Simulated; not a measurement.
Consider Ag3Sb.

Input file:

```
crystal:
  lattice:
    - [3.2605165376, 0.0, 0.0]
    - [0.0, 4.8566779764, 0.0]
    - [0.0, 0.0, 5.3097679022]
  atoms:
    - { symbol: Ag, position: [0.5, 0.0, 0.4989722525] }
    - { symbol: Ag, position: [0.0, 0.5, 0.3495879972] }
    - { symbol: Ag, position: [0.5, 0.5, 0.8248227026] }
    - { symbol: Sb, position: [0.0, 0.0, 0.0066170477] }
basis:
  ecutwfc: 420
  ecutrho_ratio: 4
kpoints:
  mp_grid: { grid: [12, 8, 6] }
hamiltonian:
  xc: pbe
scf:
  occupations: { method: gaussian, width: 0.05 }
output:
  forces: true
  stress: true
  eigenvalues: true
  write_density: true
  write_potential: true
  elf: true
  volumetric_format: npy
relax:
  f_tol: 0.01
  max_steps: 40
  cell: { stress_tol: 0.1, fix: [volume] }
```

Run with:

```sh
dft run input.yaml --threads 2 --pin off --max-ram 2662MiB --backend cpu --events-out ev --progress --plain --runs-dir out
```

Below, planes, directions and counts refer to the conventional cell (a = 3.26 Å, b = 4.85 Å, c = 5.31 Å, α = 90.00°, β = 90.00°, γ = 90.00°).

The fields are those of the run's last geometry, not of the input's.

Space group Pmm2; started from the Ag3Sb prototype; changed on purpose from its base cell (volume × 1.040); computed pressure about −3 GPa in this cell.

Computed with an electronic-structure code, DFT PBE, scalar-relativistic, plane waves, PAW.

> What can the converged valence pseudo-density and electron localisation function tell about the bonding?

Ag–Sb (3.08 Å): ρ is about 0.19 e/Å³ halfway; the ELF is about 0.25 at the midpoint (no localised pair shows between them).

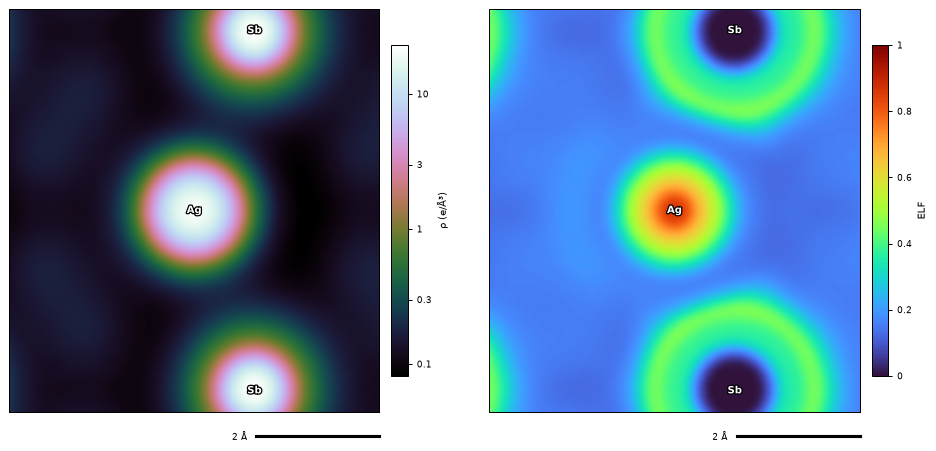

Computed valence pseudo-density and electron localisation function on the (11̄0) plane of the conventional cell, in this order. 

Core electrons are frozen (PAW), and the valence fields are smoothed inside the atomic spheres.

The PBE fixed-volume relaxation behind this (4 atoms in its input) needed 87 s of wall time on 2 threads of Arm Neoverse V1, with a peak memory of 0.63 GiB. The host was shared with other jobs. The program was a development build.
